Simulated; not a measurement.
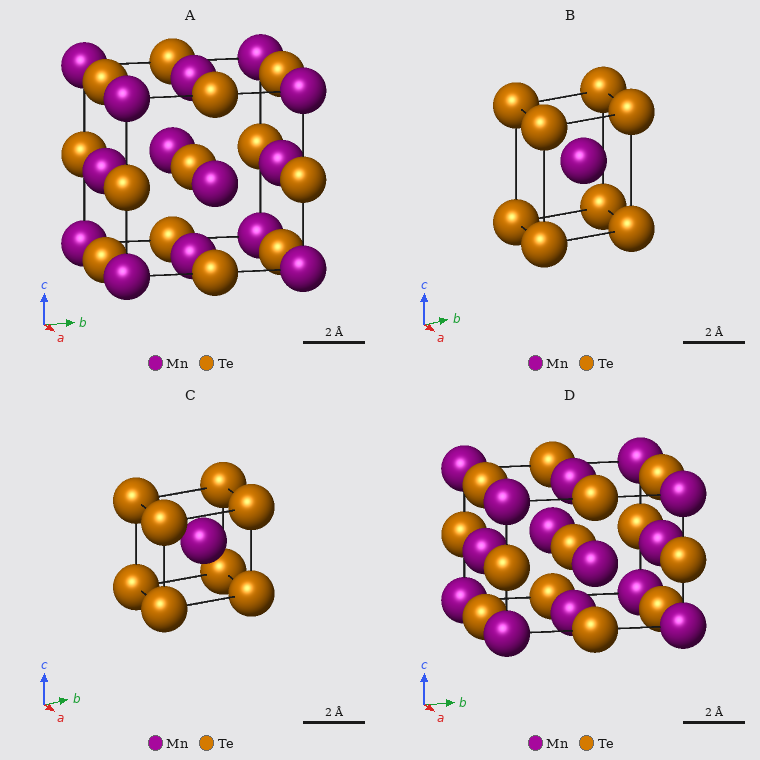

One cell is drawn in each lettered panel.

> One panel shows the following structure. Which?

```
Mn Te
1.0
     5.98000    0.00000    0.00000
     0.00000    5.98000    0.00000
     0.00000    0.00000    5.98000
Mn Te
4 4
Cartesian
  0.0000 0.0000 0.0000
  0.0000 2.9900 2.9900
  2.9900 0.0000 2.9900
  2.9900 2.9900 0.0000
  0.0000 0.0000 2.9900
  0.0000 2.9900 0.0000
  2.9900 0.0000 0.0000
  2.9900 2.9900 2.9900
```

Panel A. The atoms follow space group Fm-3m (No. 225); the Bravais lattice is face-centred cubic. Its structure type: rock salt (NaCl type). With Z = 4, the cell contains 4 Mn, 4 Te. The neighbours of Mn are six Te in an octahedral arrangement at 2.99 Å. Te sits among six Mn in an octahedral arrangement at 2.99 Å.

Provenance: a structure as deposited in the Crystallography Open Database. Earlier steps of the study may have refined or changed the cell and positions. It was run through an electronic-structure code as a DFT input. The other options were made up for the question.

The run behind this (2 atoms in its input) took 71 s of wall time on one thread (processor not recorded). The program was a development build.
